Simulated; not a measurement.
## A series of single points on NiSi2

System: NiSi2 (Fm-3m, 3 atoms in the cell).
Method: Kohn-Sham DFT of a periodic cell, PBEsol, all-electron LAPW, scalar-relativistic, spin-polarised.

The 7 runs differ only in the geometry, by an even scaling of the cell at fixed fractional positions. The structure derives from an entry of the Crystallography Open Database.

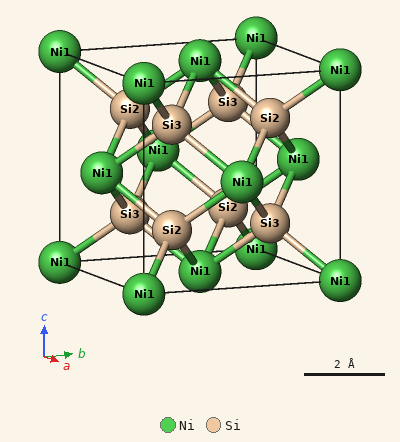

Figure 1. The structure of run 4 (ball-and-stick view of the cell 4 times as large as that of the calculation, set on its symmetry axes, seen slightly off an axis; atoms are numbered from 1 in the order of the input). An atom can appear more than once, as a periodic image.

**Input of run 4**
```yaml
crystal:
  lattice:
    - [0.0, 2.703, 2.703]
    - [2.703, 0.0, 2.703]
    - [2.703, 2.703, 0.0]
  atoms:
    - { symbol: Ni, position: [0.0, 0.0, 0.0], spin: 1.0 }
    - { symbol: Si, position: [0.75, 0.75, 0.75] }
    - { symbol: Si, position: [0.25, 0.25, 0.25] }
kpoints:
  mp_grid: { grid: [9, 9, 9] }
scf:
  occupations: { method: fermi_dirac, width: 0.05 }
hamiltonian:
  xc: pbesol
  pseudopotentials: { kind: all_electron, lapw: { basis_error: 0.001 } }
magnetization:
  spin_polarized: true
output:
  forces: true
  stress: true
  eigenvalues: true
```

Command:
```bash
dft run input.yaml --threads 4 --pin off --max-ram 12288MiB --backend cpu --events-out ev --progress --plain --runs-dir out
```

Run 2 differs from it as follows:
```diff
-    - [0.0, 2.703, 2.703]
-    - [2.703, 0.0, 2.703]
-    - [2.703, 2.703, 0.0]
+    - [0.0, 2.6664684948, 2.6664684948]
+    - [2.6664684948, 0.0, 2.6664684948]
+    - [2.6664684948, 2.6664684948, 0.0]
```

**Results, with one run withheld**

| run | volume per atom (Å³) | free energy per atom, from the lowest run given (meV) | pressure (GPa) |
| --- | --- | --- | --- |
| 1 | 12.376 | 20.16 | 9.63 |
| 2 | 12.639 | ? | ? |
| 3 | 12.902 | 1.05 | 2.26 |
| 4 | 13.166 | 0.00 | −0.92 |
| 5 | 13.429 | 3.93 | −3.81 |
| 6 | 13.692 | 12.40 | −6.43 |
| 7 | 13.956 | 24.97 | −8.82 |

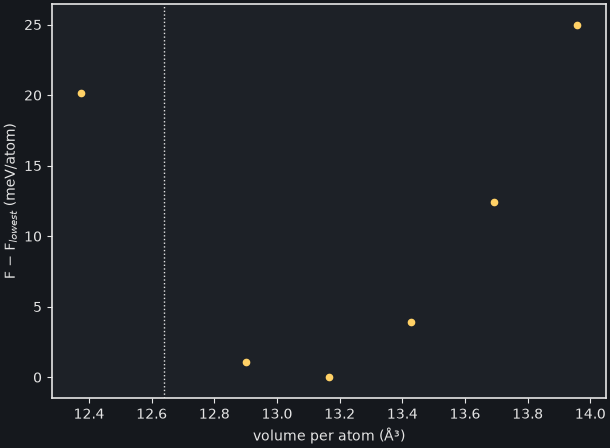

Figure 2. Free energy per atom of the runs given; the dotted line marks run 2.

Fit the runs given and predict run 2.

A cubic polynomial in V^(−2/3) (the Birch–Murnaghan form), fitted to the 6 runs given, misses them by at most 0.01 meV per atom. With x = V^(−2/3) − 0.17871 Å⁻², it reads F = 0.59159 − 1204.5 x + 4.3991e+05 x² − 1.5084e+05 x³ (meV per atom). At run 2 it gives 7.58 meV per atom, and the run itself gives 7.58. The slope of the fit gives a pressure −dF/dV of 5.76 GPa there, and the run prints 5.76 GPa. The fit has its minimum at 13.086 Å³ per atom, where V d²F/dV² gives 155 GPa: the bulk modulus at this level, since symmetry fixes the shape and the positions.

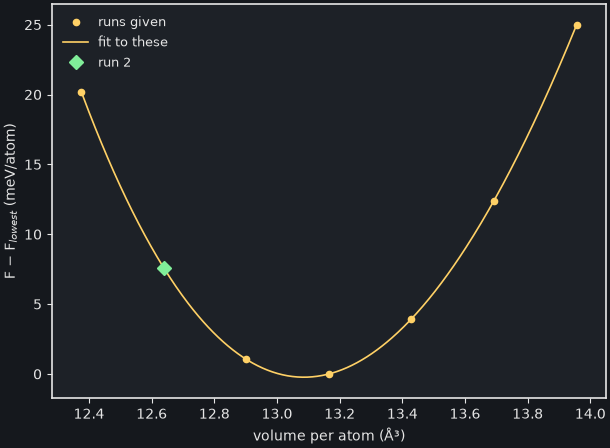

Figure 3. The fit and the withheld run.

**Output, shortened to warnings, some set-up lines, iterations and results (run 2)**
```
WARN: the starting moments were not kept: the SCF closed with an absolute magnetisation of 1.5e-6 μB, where they sum to 1 μB in size (1 site). That is at most 0.1 of that sum. Measured as dr2_m measures the in/out step, that magnetisation stands 4.6e-14 eV from none, at or under the dr2_threshold of 1.0e-7 eV: it is no larger than a step whose dr2_m would equal this threshold. The system may hold …
Basis set: ecut = 303.7419401589057 eV, 459 PW (Γ), exchange–correlation at level 2
Symmetry: 48 space group operations
k-points: 35 of 729
Initial density: superposition of atomic densities (chi_scale 0.1, normalization cell)
[...]
SCF iter   1: F=—  HF=-57106.034844 eV  |F-HF|=—  |Δ(HF+E_count)|=         —  Δρ=4.63e-2 (↑2.05e-2 ↓4.63e-2)  dr2=1.77e0  dr2_m=1.99e-1  M=0.086 μB ∫|m|=0.127 μB  β_m=0.30  …
SCF iter   2: F=—  HF=-57105.795097 eV  |F-HF|=—  |Δ(HF+E_count)|=   2.40e-1  Δρ=3.30e-2 (↑1.65e-2 ↓3.30e-2)  dr2=9.38e-1  dr2_m=1.05e-1  M=0.066 μB ∫|m|=0.105 μB  β_m=0.59  …
SCF iter   3: F=—  HF=-57105.974995 eV  |F-HF|=—  |Δ(HF+E_count)|=   1.80e-1  Δρ=2.07e-2 (↑1.44e-2 ↓2.07e-2)  dr2=8.42e-1  dr2_m=4.55e-3  M=0.025 μB ∫|m|=0.038 μB  β_m=0.44  …
SCF iter   4: F=—  HF=-57105.392914 eV  |F-HF|=—  |Δ(HF+E_count)|=   5.82e-1  Δρ=4.92e-3 (↑4.92e-3 ↓4.75e-3)  dr2=6.34e-2  dr2_m=1.89e-5  M=0.004 μB ∫|m|=0.017 μB  β_m=0.72  …
SCF iter   5: F=—  HF=-57105.387621 eV  |F-HF|=—  |Δ(HF+E_count)|=         —  Δρ=2.37e-3 (↑2.37e-3 ↓2.07e-3)  dr2=1.54e-2  dr2_m=2.82e-5  M=-0.000 μB ∫|m|=0.001 μB  β_m=0.86  …
SCF iter   6: F=—  HF=-57105.385586 eV  |F-HF|=—  |Δ(HF+E_count)|=   2.04e-3  Δρ=9.98e-4 (↑9.98e-4 ↓8.98e-4)  dr2=2.64e-3  dr2_m=1.77e-6  M=-0.001 μB ∫|m|=0.002 μB  β_m=0.93  …
SCF iter   7: F=—  HF=-57105.385026 eV  |F-HF|=—  |Δ(HF+E_count)|=   5.60e-4  Δρ=1.53e-4 (↑1.53e-4 ↓1.47e-4)  dr2=4.55e-5  dr2_m=5.60e-8  M=-0.000 μB ∫|m|=0.001 μB  β_m=0.97  …
SCF iter   8: F=—  HF=-57105.385050 eV  |F-HF|=—  |Δ(HF+E_count)|=   2.40e-5  Δρ=4.16e-5 (↑4.16e-5 ↓3.75e-5)  dr2=3.65e-6  dr2_m=4.69e-9  M=0.000 μB ∫|m|=0.000 μB  β_m=0.97  …
SCF iter   9: F=—  HF=-57105.385050 eV  |F-HF|=—  |Δ(HF+E_count)|=   2.86e-7  Δρ=1.41e-5 (↑1.41e-5 ↓1.20e-5)  dr2=3.75e-7  dr2_m=1.24e-9  M=0.000 μB ∫|m|=0.000 μB  β_m=0.97  …
SCF iter  10: F=—  HF=-57105.385050 eV  |F-HF|=—  |Δ(HF+E_count)|=   1.48e-7  Δρ=2.49e-6 (↑2.49e-6 ↓2.21e-6)  dr2=5.64e-9  dr2_m=6.46e-11  M=0.000 μB ∫|m|=0.000 μB  β_m=0.94  …
SCF iter  11: F=—  HF=-57105.385050 eV  |F-HF|=—  |Δ(HF+E_count)|=  7.71e-10  Δρ=7.78e-7 (↑7.78e-7 ↓7.77e-7)  dr2=8.60e-10  dr2_m=6.50e-12  M=0.000 μB ∫|m|=0.000 μB  β_m=0.96 …
SCF iter  12: F=-57105.385050 eV  HF=-57105.385050 eV  |F-HF|=3.64e-11  |Δ(HF+E_count)|=  6.55e-11  Δρ=2.08e-7 (↑1.95e-7 ↓2.08e-7)  dr2=4.94e-11  dr2_m=4.27e-13  M=0.000 μB …
SCF 1 converged in 12 iterations: F = -57105.385050 eV  dr2 = 4.94e-11
WARN: the starting moments were not kept: the SCF closed with an absolute magnetisation of 1.5e-6 μB, where they sum to 1 μB in size (1 site). That is at most 0.1 of that sum. Measured as dr2_m measures the in/out step, that magnetisation stands 4.6e-14 eV from none, at or under the dr2_threshold …
SCF converged after 12 iterations
Magnetization: 0.0000 μB (21.0000 up, 21.0000 down)
Absolute magnetization: 0.0000 μB (∫|ρ↑−ρ↓|)
Spin contamination: 0.0000 ħ² per cell (⟨S²⟩ above its minimum at these occupations)
Per-site moments (μB) at R_I (Å): [(1.518611014716953e-7, 1.255663816882225), (4.04475279935923e-8, 1.0535656035952288), (4.04475279935923e-8, 1.0535656035952288)]
Free energy (F): -57105.385050 eV
Harris-Foulkes:  -57105.385050 eV  (|F-HF|=3.64e-11)
Internal energy: -57105.375811 eV  (E = F + TS)
E sigma→0 (E₀):  -57105.380431 eV
Entropy (-TS):   -0.009239 eV (-3.080 meV/atom)
Fermi energy:    15.293719 eV
--- Per-component energies (eV) ---
  E_band       = -1682.572225
  E_kinetic    = 57807.222763
  E_xc         = -2806.252395
  E_electrostatic = -112106.346178  (all electrons and nuclei)
  E_smearing   = -0.009239  (= −TS)
  E_closure    = 0.000000  (closes the sum)
  E_atoms      = -57084.767189  (free atoms, spherical and without spin; not in F)
[...]
```

Warnings of the run: starting moments were lost or changed.

Time and hardware: 7 timed runs behind this (PBEsol single point; inputs of 3 atoms) needed 8.7 to 9.1 s of wall time each (median 8.8 s), on 4 threads of Arm Neoverse V2. The hosts were shared, and the program was a development build.
